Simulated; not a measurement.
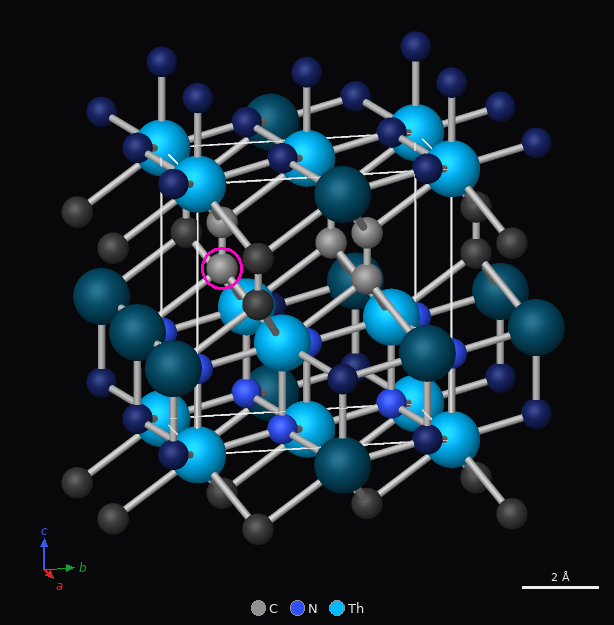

Figure: ball-and-stick view slightly off an axis. The box is the cell (the run's own, in a reduced setting); atoms on or close to its faces, edges and corners are drawn wherever they repeat. Bonded atoms from the next cells complete the picture, in fainter colours.

The box has a = 4.006 Å, b = 6.938 Å, c = 7.414 Å, α = 89.98°, β = 89.97°, γ = 90.00°.

The composition is ThCN.

### What lies around N?

Each N has four Th in a distorted tetrahedral arrangement at about 2.4 Å.

### What sits at the ringed site, and what is around it?

It is a carbon atom, bonded to three Th and one C (about 2.8 Å to Th, 1.3 Å to C).

### What lies around Th?

Four N and three C (about 2.4 Å to N, 2.8 Å to C).

### Describe the bonded network.

The bonds build a three-dimensional framework.

The structure comes from a structure listed in the Materials Project. Earlier steps of the study may have refined or changed the cell and positions. It was run through an electronic-structure code as a DFT input.

The PBE single point behind this (12 atoms in its input) took 2.4 s on 8 threads of Arm Neoverse V1. Command: `dft run input.yaml --threads 8 --pin off --max-ram 12288MiB --backend cpu --events-out ev --progress --plain --runs-dir out`. The host was shared, and the program was a development build.
